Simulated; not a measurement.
```cif
data_structure
_symmetry_space_group_name_H-M 'P 1'
_symmetry_Int_Tables_number 1
_cell_length_a 5.3880
_cell_length_b 12.7882
_cell_length_c 4.8947
_cell_angle_alpha 90.000
_cell_angle_beta 90.000
_cell_angle_gamma 90.000
_cell_volume 337.26
loop_
_atom_site_label
_atom_site_type_symbol
_atom_site_fract_x
_atom_site_fract_y
_atom_site_fract_z
_atom_site_occupancy
Ba1 Ba 0.50000 0.63303 0.25000 1
Ba2 Ba 0.00000 0.13303 0.25000 1
Ba3 Ba 0.00000 0.86697 0.75000 1
Ba4 Ba 0.50000 0.36697 0.75000 1
Pb1 Pb 0.50000 0.92297 0.25000 1
Pb2 Pb 0.00000 0.42297 0.25000 1
Pb3 Pb 0.00000 0.57703 0.75000 1
Pb4 Pb 0.50000 0.07703 0.75000 1
```

Space group Cmcm. Spin-orbit coupling, left out here, splits and shifts the levels of such heavy elements, by tenths of an eV up to several eV. The cell comes from a database of computed structures, not from a measurement.

All numbers below come from DFT PBE, scalar-relativistic, plane waves, PAW.

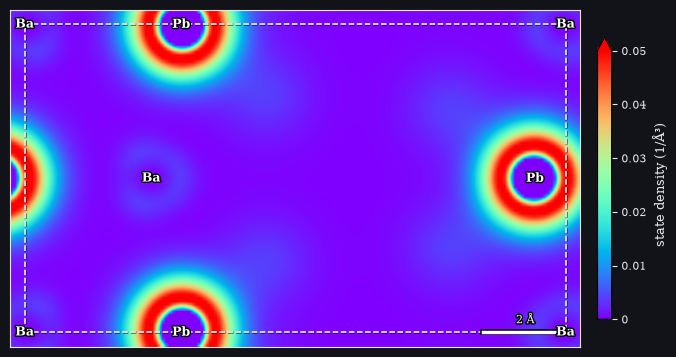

BaPb. Density of the Kohn–Sham states from −9.6 to −6.7 eV about the Fermi level (a separate group of bands), scaled to one electron a cell: a map on the (101) plane of the conventional cell.

Core electrons are frozen (PAW), so the fields are smoothed inside the atomic spheres.

What is the character of these states?

Löwdin projections on the PAW files' atomic orbitals give Pb 6s (80 %) and Pb 6p (10 %). At the bottom of an sp band the diffuse p orbitals of such a set take a share of s-like charge between the atoms, so the p share there is overstated.
- In space (atomic cells sized by Bader volumes) the density divides as Pb about 95 % and Ba little.
- The group holds 4 electrons when full, in the cell of the calculation (4 atoms).

Run times: of two timed runs behind this (inputs of 4 atoms), the shorter took 65 s of wall time and the longer 1.8 min, on one thread of Arm Neoverse N1. Launch command: `dft run input.yaml --threads 1 --pin off --max-ram 2560MiB --backend cpu --events-out ev --progress --plain --runs-dir out`. The hosts were shared, and the program was a development build.
